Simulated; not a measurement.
## As: geometry relaxation (part 1 of 2)

The run: geometry relaxation of As (slab, 4 atoms in the cell). Method and program: DFT PBE+D3(BJ), scalar-relativistic, plane waves, PAW, no spin polarisation.

The structure derives from an entry of the Crystallography Open Database. The input holds or restrains some coordinates. Figures and captions count atoms from 1; the log counts them from 0 in places.

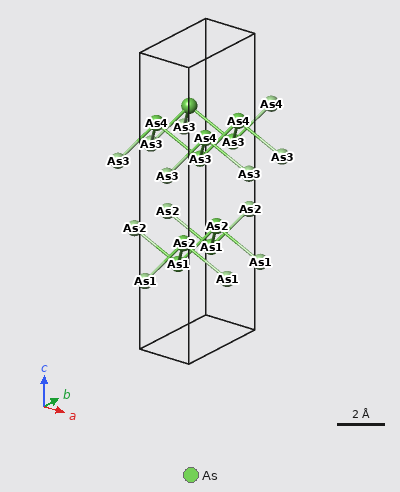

**Figure 1.** The structure as given in the input (ball-and-stick view of the 1 × 2 repeat of the cell, with the vacuum cut short, seen slightly off an axis; neighbours outside the cell are drawn fainter; atoms are numbered from 1 in the order of the input). An atom can appear more than once, as a periodic image.

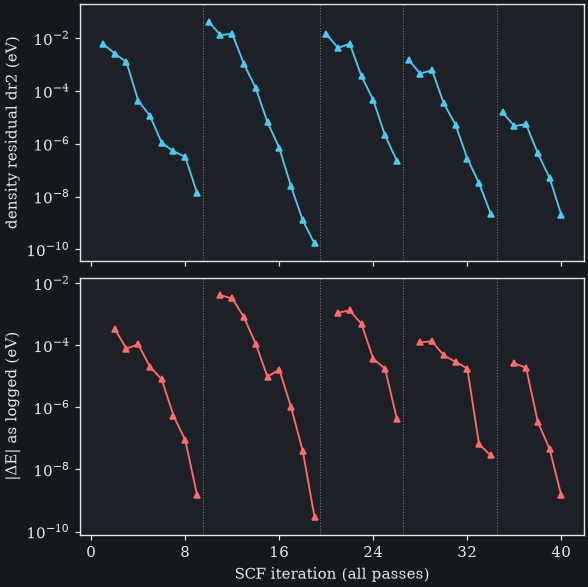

**Figure 2.** Convergence of the self-consistent field: density residual dr2 and size of the energy change against the SCF iteration. The dotted lines part the SCF passes of the relaxation: geometry steps, rejected trials and re-solves on a re-selected basis. The 5 passes take 6 to 10 iterations each, 40 in all.

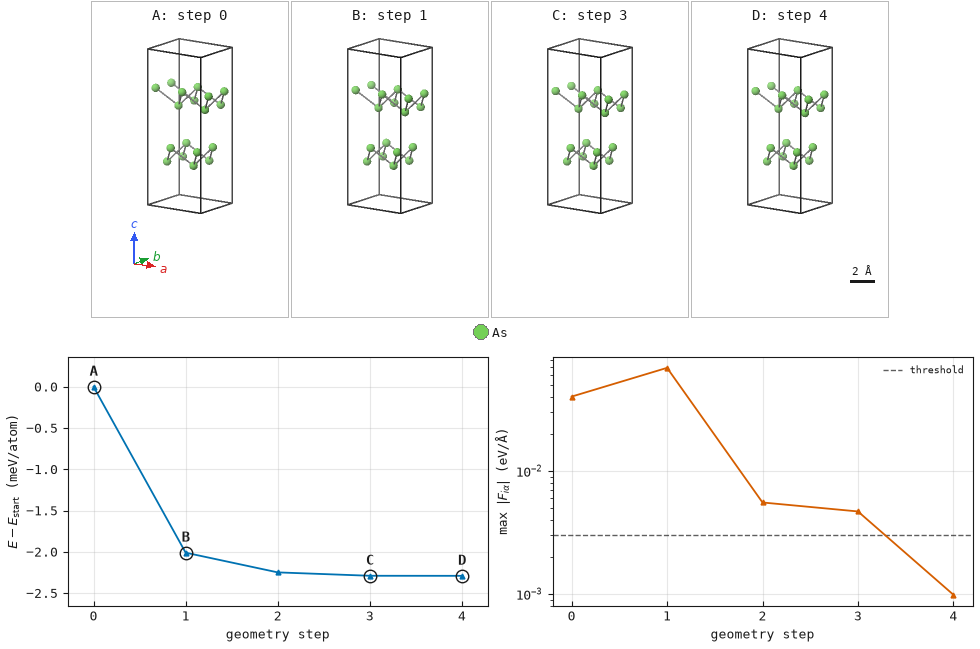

**Figure 3.** Frames of the restrained relaxation (ball-and-stick view of the 2 × 2 repeat of the cell, with the vacuum cut short, seen slightly off an axis) above the curves, on which the letters mark them (the first geometry is step 0 here and step 1 in the log).

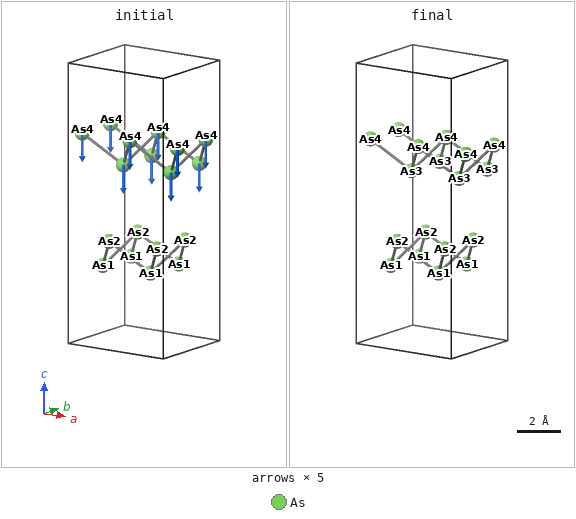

**Figure 4.** Before (left) and after (right) the restrained relaxation, at one scale (ball-and-stick view of the 2 × 2 repeat of the cell, with the vacuum cut short, seen slightly off an axis). The blue arrows give the displacements, magnified 5 times. The energy falls by 2.3 meV per atom in 4 geometry steps. Largest force component: 0.04 eV/Å at the start, 0.00099 eV/Å at the end. The largest moves, 0.27 Å, are those of As3 and As4. The lattice vectors keep their values. (Atoms are counted from 1 in the order of the input.)

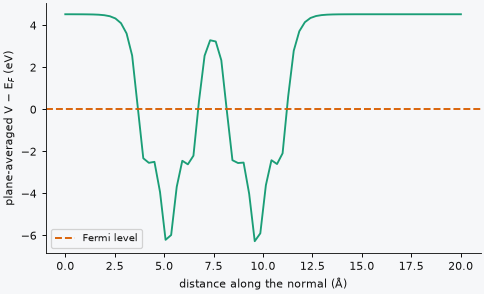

**Figure 5.** Plane average of the electrostatic potential energy of an electron across the cell, from the Fermi level. The vacuum level lies 4.52 eV above the Fermi level.

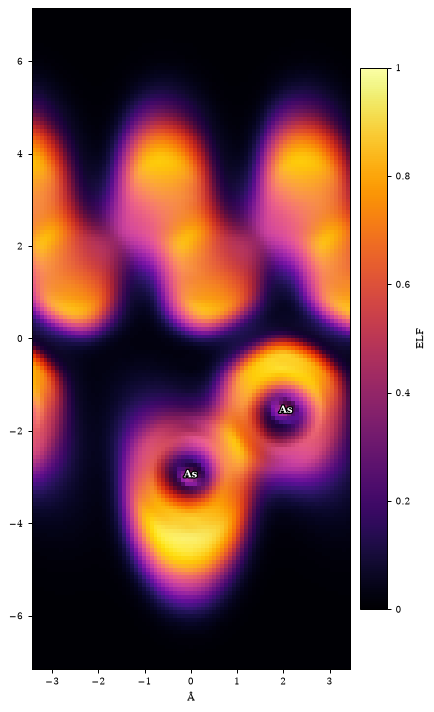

**Figure 6.** Electron localisation function on the (110) plane of the calculation cell, a cut from vacuum to vacuum. Atoms in the plane: As. The plotted fields are those of the smooth pseudo-waves, so they aren't physical inside the PAW spheres.

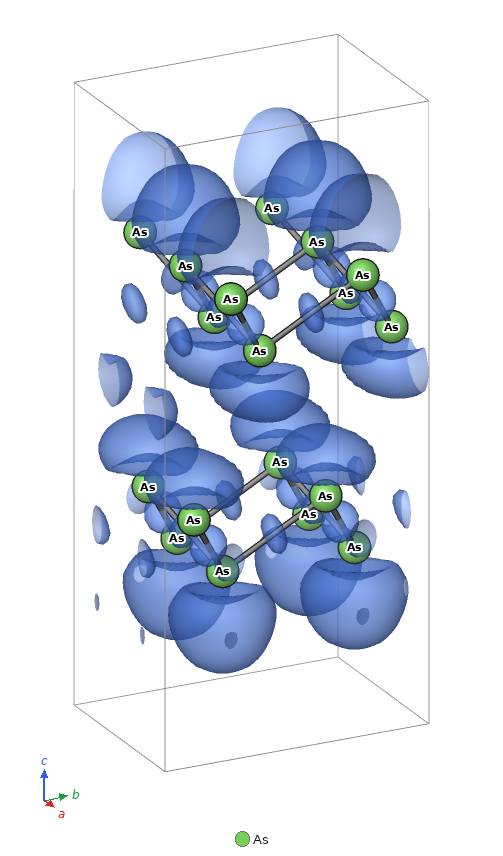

**Figure 7.** Isosurface of the electron localisation function at 0.7 (blue), seen slightly off an axis. Only the valence region is drawn (cores and ρ < 0.01 e/Å³ removed). Sticks mark near contacts. Along the contacts the grid gives the following. As–As (2.49 Å): the ELF peaks at about 0.75 between the atoms, which marks localised, shared-pair bonding.

These pictures come from the run below.

**Input file**
```yaml
crystal:
  lattice:
    - [3.5716243461, 0.0, 0.0]
    - [-1.7858121731, 3.0931174165, 0.0]
    - [0.0, 0.0, 20.295123953]
  atoms:
    - { symbol: As, position: [0.3333333333, 0.6666666667, 0.2217281358] }
    - { symbol: As, position: [0.6666666667, 0.3333333333, 0.2905581626] }
    - { symbol: As, position: [0.6666666667, 0.8333333333, 0.4568728732] }
    - { symbol: As, position: [1.0, 0.5, 0.5256960748] }
basis:
  ecutwfc: 420
kpoints:
  mp_grid: { grid: [9, 9, 1] }
hamiltonian:
  xc: pbe
  dispersion: d3bj
scf:
  occupations: { method: gaussian, width: 0.05 }
output:
  forces: true
  eigenvalues: true
  write_density: true
  write_potential: true
  elf: true
  volumetric_format: npy
relax:
  adjacent_minimum: "off"
  f_tol: 0.003
  max_steps: 20
  constraints: [{ site: 0 }, { sites: [1, 2, 3], fix: xy }]
efield:
  axis: 3
  dipole_correction: true
  ramp_width: 0.04
```

Command:
```bash
dft run input.yaml --threads 4 --pin off --max-ram 12288MiB --backend cpu --events-out ev --progress --plain --runs-dir out
```

**What the program printed**
```
Engine: dft, x86_64-unknown-linux-gnu
Pseudopotentials: kind: paw
Pseudopotential: As, paw, valence charge 15, recommended cutoff 420 eV (normal), As.paw
Functional definition: PBE
  parameter kappa = 0.804
  parameter beta = 0.06672455060314922
  exchange = pbe_x(kappa = kappa, mu = beta*pi^2/3)
  correlation = pbe_c(beta = beta)
Crystal: 4 atoms, lattice volume = 224.209 Å³
Basis set: ecut = 420 eV, 4333 PW (Γ), exchange–correlation on 48×48×288 points (8 copies of the dense FFT grid, shifted against one another)
Bands: 36, of which v1, the nominal top of the filled ones, is band 30 counted from 1 (29 counted from 0)
Symmetry: 2 space group operations
Space group: Cm (ITA 8), of the structure as read, at distance tolerance 6.1e-5 Å
k-points: 25 of 81 (time reversal used)
Non-local potential: As, projectors of the file, l = 0: 2, l = 1: 2, l = 2: 3, l = 3: 1
PAW form: soft (Blöchl's): semilocal exchange-correlation on the pseudo side does not see the compensation charge
PAW one-centre angular grid: As, 590 points (default); XC on 64 Gauss nodes
Initial density: superposition of atomic densities (neutral atoms: chi_scale 0, normalization atom), corrected by the library's trained network
Initial wavefunctions: pseudopotential atomic-orbital guess
Functional: x = pbe(κ = 0.804, μ = 0.2195149727645171), c = pbe(β = 0.06672455060314922)
SCF iter   1: F=—  HF=-19425.579959 eV  |F-HF|=—  |Δ(HF+E_count)|=         —  Δρ=9.88e-4  dr2=6.24e-3  ethr=1.77e-3  p=-0.000 e·Å  D=-1.33e-5 V/Å  ΔV_dip=0.00 eV  dr2_dipole=9.81e-9  V_vac-E_F(+/−)=4.55/4.55 eV  ⟨swp⟩=7.5  Hψ=3854  notcnv=0
efield: sawtooth ramp at fractional position 0.8537 (placed from the atoms, in the widest stretch of the axis that holds none; the zero of the levels goes with the place), width 0.0400; the density the first Hamiltonian is built on has a dipole p = -0.000 e·Å; the dipole correction subtracts the counter field D = -1.33e-5 V/Å, which shifts the + side's vacuum level by +0.00 eV against the − side's; the planar-averaged density in the ramp window peaks in size at 3.5e-5 e/Å³
preconditioner: auto → Resta (q_TF=auto, 2.190 Å⁻¹)  ε∞=2.6  [insulator: Δε(μ)=1.045 eV  Ē_g=8.836 eV  σ=0.050 eV  W_gap=1.00  n_scr=44 (ndim 8)  ℏωp=11.1 eV  f_vac=0.534  D(μ)=0.00/eV (n_scr^D=0)  ε∞_Penn≈2.6  vacuum switching on, ρ_ref=5.7e-3 e/Å³]
SCF iter   2: F=—  HF=-19425.580293 eV  |F-HF|=—  |Δ(HF+E_count)|=   3.33e-4  Δρ=7.51e-4  dr2=2.61e-3  ethr=1.04e-5  p=0.000 e·Å  D=1.40e-5 V/Å  ΔV_dip=-0.00 eV  dr2_dipole=1.09e-8  V_vac-E_F(+/−)=4.59/4.59 eV  ⟨swp⟩=3.0  Hψ=1801  notcnv=0  defer=8
SCF iter   3: F=—  HF=-19425.580371 eV  |F-HF|=—  |Δ(HF+E_count)|=   7.85e-5  Δρ=3.73e-4  dr2=1.26e-3  ethr=4.35e-6  p=-0.000 e·Å  D=-9.36e-6 V/Å  ΔV_dip=0.00 eV  dr2_dipole=7.76e-9  V_vac-E_F(+/−)=4.57/4.57 eV  ⟨swp⟩=2.0  Hψ=979  notcnv=0  defer=8
SCF iter   4: F=—  HF=-19425.580478 eV  |F-HF|=—  |Δ(HF+E_count)|=   1.07e-4  Δρ=1.11e-4  dr2=4.32e-5  ethr=2.09e-6  p=0.000 e·Å  D=7.82e-6 V/Å  ΔV_dip=-0.00 eV  dr2_dipole=4.48e-9  V_vac-E_F(+/−)=4.59/4.59 eV  ⟨swp⟩=2.0  Hψ=1028  notcnv=0  defer=8
SCF iter   5: F=—  HF=-19425.580458 eV  |F-HF|=—  |Δ(HF+E_count)|=   2.04e-5  Δρ=7.22e-5  dr2=1.15e-5  ethr=7.19e-8  p=-0.000 e·Å  D=-4.08e-6 V/Å  ΔV_dip=0.00 eV  dr2_dipole=1.05e-9  V_vac-E_F(+/−)=4.59/4.59 eV  ⟨swp⟩=2.0  Hψ=1583  notcnv=0  defer=10
SCF iter   6: F=—  HF=-19425.580466 eV  |F-HF|=—  |Δ(HF+E_count)|=   7.97e-6  Δρ=1.81e-5  dr2=1.09e-6  ethr=1.92e-8  p=0.000 e·Å  D=3.01e-5 V/Å  ΔV_dip=-0.00 eV  dr2_dipole=6.55e-8  V_vac-E_F(+/−)=4.60/4.60 eV  ⟨swp⟩=2.0  Hψ=1612  notcnv=0  defer=10
SCF iter   7: F=—  HF=-19425.580465 eV  |F-HF|=—  |Δ(HF+E_count)|=   5.38e-7  Δρ=8.87e-6  dr2=5.22e-7  ethr=3.75e-10  p=-0.000 e·Å  D=-5.17e-5 V/Å  ΔV_dip=0.00 eV  dr2_dipole=1.86e-7  V_vac-E_F(+/−)=4.60/4.60 eV  ⟨swp⟩=14.6  Hψ=8011  notcnv=0
SCF iter   8: F=—  HF=-19425.580465 eV  |F-HF|=—  |Δ(HF+E_count)|=   8.85e-8  Δρ=5.32e-6  dr2=3.24e-7  ethr=8.70e-10  p=0.000 e·Å  D=4.60e-5 V/Å  ΔV_dip=-0.00 eV  dr2_dipole=1.53e-7  V_vac-E_F(+/−)=4.60/4.60 eV  ⟨swp⟩=2.0  Hψ=1612  notcnv=0
SCF iter   9: F=-19425.580465 eV  HF=-19425.580465 eV  |F-HF|=9.08e-9  |Δ(HF+E_count)|=   1.55e-9  Δρ=1.79e-6  dr2=1.39e-8  ethr=3.75e-10  p=0.000 e·Å  D=6.99e-6 V/Å  ΔV_dip=-0.00 eV  dr2_dipole=4.10e-9  V_vac-E_F(+/−)=4.60/4.60 eV  ⟨swp⟩=10.2  Hψ=5912  notcnv=0
SCF 1 converged in 9 iterations: F = -19425.580465 eV  dr2 = 1.39e-8
  greatest PAW one-centre occupation: 0.999 electrons in one spin orbital (limit 2), on the As atom at site 2 (counted from 0), in its partial waves of l = 2
relax step   1: F+E_penalty+E_count = -19425.58046519 eV  Δ(F+E_penalty+E_count) = +0.000e0 eV  max|allowed force component| = 4.025e-2 eV/Å  Δτ_max = 0.0000 Å  (9 SCF iters, dr2 threshold 2.25e-7 eV, accepted)
Initial density: handed on by an earlier stage of this run
Initial wavefunctions: those handed on with the density
iter 1 solved again at ethr=6.94e-5 eV; its pass at ethr=3.10e-3 eV (dr2=4.17e-2 eV) is discarded
SCF iter   1: F=—  HF=-19425.582076 eV  |F-HF|=—  |Δ(HF+E_count)|=         —  Δρ=6.78e-3  dr2=4.19e-2  ethr=6.94e-5  p=0.000 e·Å  D=7.29e-6 V/Å  ΔV_dip=-0.00 eV  dr2_dipole=6.90e-4  V_vac-E_F(+/−)=4.55/4.55 eV  ⟨swp⟩=1.6  Hψ=3378  notcnv=0  defer=40
efield: sawtooth ramp at fractional position 0.8537 (handed on by an earlier solve), width 0.0400; the density the first Hamiltonian is built on has a dipole p = 0.000 e·Å; the dipole correction subtracts the counter field D = 7.29e-6 V/Å, which shifts the + side's vacuum level by -0.00 eV against the − side's; the planar-averaged density in the ramp window peaks in size at 6.4e-7 e/Å³
preconditioner: auto → Resta (q_TF=auto, 2.190 Å⁻¹)  ε∞=2.6  [insulator: Δε(μ)=0.850 eV  Ē_g=8.847 eV  σ=0.050 eV  W_gap=1.00  n_scr=44 (ndim 8)  ℏωp=11.1 eV  f_vac=0.544  D(μ)=0.00/eV (n_scr^D=0)  ε∞_Penn≈2.6  vacuum switching on, ρ_ref=5.7e-3 e/Å³]
SCF iter   2: F=—  HF=-19425.586175 eV  |F-HF|=—  |Δ(HF+E_count)|=   4.10e-3  Δρ=3.57e-3  dr2=1.32e-2  ethr=6.94e-5  p=0.008 e·Å  D=6.24e-3 V/Å  ΔV_dip=-0.13 eV  dr2_dipole=1.31e-3  V_vac-E_F(+/−)=4.45/4.58 eV  ⟨swp⟩=2.2  Hψ=1113  notcnv=0  defer=40
SCF iter   3: F=—  HF=-19425.589425 eV  |F-HF|=—  |Δ(HF+E_count)|=   3.25e-3  Δρ=1.72e-3  dr2=1.48e-2  ethr=2.20e-5  p=-0.007 e·Å  D=-5.83e-3 V/Å  ΔV_dip=0.12 eV  dr2_dipole=3.89e-3  V_vac-E_F(+/−)=4.62/4.50 eV  ⟨swp⟩=2.3  Hψ=1163  notcnv=0  defer=40
SCF iter   4: F=—  HF=-19425.588621 eV  |F-HF|=—  |Δ(HF+E_count)|=   8.03e-4  Δρ=3.12e-4  dr2=1.05e-3  ethr=2.20e-5  p=0.003 e·Å  D=2.34e-3 V/Å  ΔV_dip=-0.05 eV  dr2_dipole=3.06e-4  V_vac-E_F(+/−)=4.52/4.57 eV  ⟨swp⟩=2.0  Hψ=1125  notcnv=0  defer=41
SCF iter   5: F=—  HF=-19425.588510 eV  |F-HF|=—  |Δ(HF+E_count)|=   1.11e-4  Δρ=1.65e-4  dr2=1.29e-4  ethr=1.76e-6  p=0.000 e·Å  D=1.46e-5 V/Å  ΔV_dip=-0.00 eV  dr2_dipole=8.07e-6  V_vac-E_F(+/−)=4.54/4.54 eV  ⟨swp⟩=2.0  Hψ=1003  notcnv=0  defer=41
SCF iter   6: F=—  HF=-19425.588520 eV  |F-HF|=—  |Δ(HF+E_count)|=   9.68e-6  Δρ=5.08e-5  dr2=6.58e-6  ethr=2.16e-7  p=0.000 e·Å  D=1.84e-4 V/Å  ΔV_dip=-0.00 eV  dr2_dipole=3.78e-8  V_vac-E_F(+/−)=4.54/4.55 eV  ⟨swp⟩=2.3  Hψ=1197  notcnv=0  defer=41
SCF iter   7: F=—  HF=-19425.588503 eV  |F-HF|=—  |Δ(HF+E_count)|=   1.66e-5  Δρ=1.58e-5  dr2=7.03e-7  ethr=1.10e-8  p=0.000 e·Å  D=5.04e-5 V/Å  ΔV_dip=-0.00 eV  dr2_dipole=1.61e-8  V_vac-E_F(+/−)=4.55/4.55 eV  ⟨swp⟩=2.0  Hψ=1647  notcnv=0  defer=41
iter 8 did not close the SCF: its close was put off until two iterations running show no level that it waits for move by more than its bar (scf_convergence_deferred on its scf_iter line)
SCF iter   8: F=-19425.588504 eV  HF=-19425.588504 eV  |F-HF|=2.88e-8  |Δ(HF+E_count)|=   1.04e-6  Δρ=3.01e-6  dr2=2.45e-8  ethr=1.69e-10  p=-0.000 e·Å  D=-1.07e-5 V/Å  ΔV_dip=0.00 eV  dr2_dipole=5.52e-11  V_vac-E_F(+/−)=4.55/4.55 eV  ⟨swp⟩=12.5  Hψ=6539  notcnv=0
iter 9 did not close the SCF: its close was put off until two iterations running show no level that it waits for move by more than its bar (scf_convergence_deferred on its scf_iter line)
SCF iter   9: F=-19425.588505 eV  HF=-19425.588505 eV  |F-HF|=2.14e-9  |Δ(HF+E_count)|=   3.94e-8  Δρ=6.97e-7  dr2=1.26e-9  ethr=4.09e-11  p=-0.000 e·Å  D=-1.64e-5 V/Å  ΔV_dip=0.00 eV  dr2_dipole=2.09e-12  V_vac-E_F(+/−)=4.55/4.55 eV  ⟨swp⟩=6.0  Hψ=5366  notcnv=0
SCF iter  10: F=-19425.588505 eV  HF=-19425.588505 eV  |F-HF|=1.78e-10  |Δ(HF+E_count)|=  2.95e-10  Δρ=3.00e-7  dr2=1.67e-10  ethr=2.10e-12  p=-0.000 e·Å  D=-1.86e-5 V/Å  ΔV_dip=0.00 eV  dr2_dipole=1.04e-12  V_vac-E_F(+/−)=4.55/4.55 eV  ⟨swp⟩=5.0  Hψ=5100  notcnv=0
SCF 2 converged in 10 iterations: F = -19425.588505 eV  dr2 = 1.67e-10
relax step   2: F+E_penalty+E_count = -19425.58850450 eV  Δ(F+E_penalty+E_count) = -8.039e-3 eV  max|allowed force component| = 6.895e-2 eV/Å  Δτ_max = 0.1943 Å  (10 SCF iters, dr2 threshold 1.01e-7 eV, accepted)
```

Run time: a run of the PBE+D3(BJ) relaxation behind this (4 atoms in its input) took 14 s (wall time) on 4 threads of Intel Xeon Platinum 8559C (Emerald Rapids), with a peak memory of 0.62 GiB. The host was shared with other jobs. The program was a development build.
